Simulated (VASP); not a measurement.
Input of the run:

POSCAR:
```
InSe
1.0
    4.0473293151      0.0000000000      0.0000000000
   -2.0236646576      3.5050900044      0.0000000000
    0.0000000000      0.0000000000     18.0520649100
In Se
4 4
Direct
    0.3333333333      0.6666666667      0.0773904900
    0.3333333333      0.6666666667      0.9226095100
    0.0000000000      0.0000000000      0.4226063200
    0.0000000000      0.0000000000      0.5773936800
    0.3333333333      0.6666666667      0.3529842800
    0.3333333333      0.6666666667      0.6470157200
    0.6666666667      0.3333333333      0.1469999300
    0.6666666667      0.3333333333      0.8530000700
```

INCAR.step1:
```
ALGO = Normal
EDIFF = 1E-6
ENCUT = 520
ISIF = 2
ISMEAR = 0
LASPH = T
LCHARG = T
LREAL = F
LWAVE = F
NBANDS = 48
NELM = 60
PREC = Accurate
SIGMA = 0.02
```

KPOINTS.step1:
```
k-points
0
Gamma
  6 6 2
```

INCAR.step2:
```
ALGO = Normal
EDIFF = 1E-6
ENCUT = 520
ICHARG = 11
ISIF = 2
ISMEAR = -5
LASPH = T
LCHARG = F
LORBIT = 11
LREAL = F
LWAVE = F
NBANDS = 48
NEDOS = 2001
NELM = 60
PREC = Accurate
SIGMA = 0.02
```

KPOINTS.step2:
```
k-points
0
Gamma
  9 9 3
```

System: InSe, space group P-6m2, 8 atoms in the cell.

VASP; LDA, VASP PAW LDA potentials, release 64 (In_d, Se), no spin polarisation, no spin-orbit coupling, 6×6×2 k mesh in the self-consistent step, 520 eV cutoff, Gaussian smearing of 0.02 eV.

Predict the main features of the density of states.

There is a gap; over the k points computed it is 0.51 eV. By projected weight, the top eV of the valence band is Se (65 %) and In (35 %). The tallest peak in the window is at −2.0 eV.

The density of states was taken on a 9×9×3 mesh with the tetrahedron method. Spin-orbit coupling is left out, which matters for In and Se. LDA, GGA and most meta-GGA functionals understate gaps. Most measured crystals of this composition in the Crystallography Open Database have another space group (No. 160).

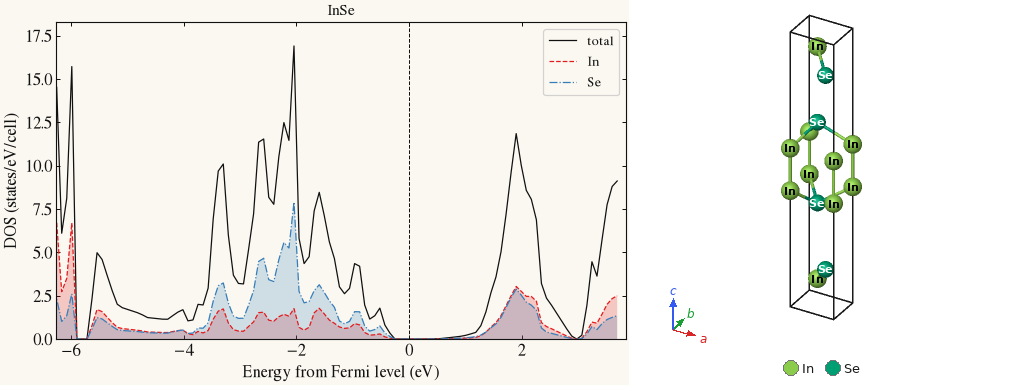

Density of states, beside the structure. Energies are counted from the Fermi level. The partial curves are projected inside the PAW spheres; the rest of the total lies in parts that aren't drawn and between the spheres.

The VASP run behind this (8 atoms in its input) needed 4 min (wall time) on one MPI rank of AMD EPYC 9R45 (Zen 5). Command: `mpirun -np 1 vasp_std > vasp.out`. The host was shared with other jobs, which can slow a run.
